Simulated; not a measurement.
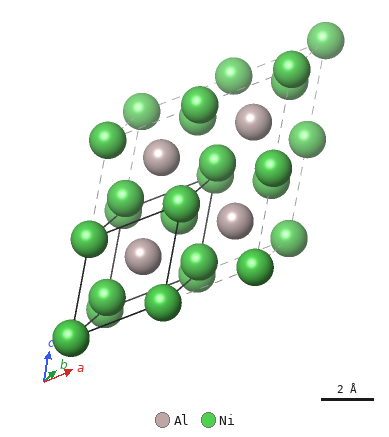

The image is a spheres-only drawing of a crystal, viewed slightly off an axis. A 2×1×2 array of cells is drawn; the simulation cell has the solid edges.

Input deck:
```yaml
crystal:
  lattice:
    - [0.0, 2.8018887551, 2.5777376547]
    - [2.8018887551, 0.0, 2.5777376547]
    - [2.8018887551, 2.8018887551, 0.0]
  atoms:
    - { symbol: Al, position: [0.5, 0.5, 0.5] }
    - { symbol: Ni, position: [0.25, 0.25, 0.25] }
    - { symbol: Ni, position: [0.0, 0.0, 0.0] }
    - { symbol: Ni, position: [0.75, 0.75, 0.75] }
basis:
  ecutwfc: 500
kpoints:
  mp_grid: { grid: [14, 14, 14] }
hamiltonian:
  xc: r2scan
scf:
  occupations: { method: gaussian, width: 0.15 }
output:
  forces: true
  stress: true
  eigenvalues: true
```
Run as:
```sh
dft run input.yaml --threads 2 --pin off --max-ram 5120MiB --backend cpu --events-out ev --progress --plain --runs-dir out
```

Method used: DFT r2SCAN, scalar-relativistic, plane waves, PAW. It ran with a cutoff energy of 500 eV, the zone sampled with 14×14×14 points, Gaussian smearing of 0.15 eV, no spin polarisation (a spin-restricted run, not always the ground state).

**Classify it as metallic or gapped, with the value.**

A metal: bands cross the Fermi level.

**Under what pressure is the structure?**

The computed pressure is 20.6 GPa (compressed: it would expand). The stress isn't hydrostatic: its largest component is 23.3 GPa in size.

The initial geometry was a structure listed in the Materials Project. The cell was then strained or its atoms displaced on purpose. It went into a calculation with the program.

At this level of theory the run's own cell isn't at rest (compressed, at 21 GPa), so its distances can differ from those at equilibrium, the more so the softer the solid.

Run time: the r2SCAN single point behind this (4 atoms in its input) took 25 s of wall time on 2 threads of Arm Neoverse V1, with a peak memory of 0.68 GiB. The host was shared with other jobs. The program was a development build.
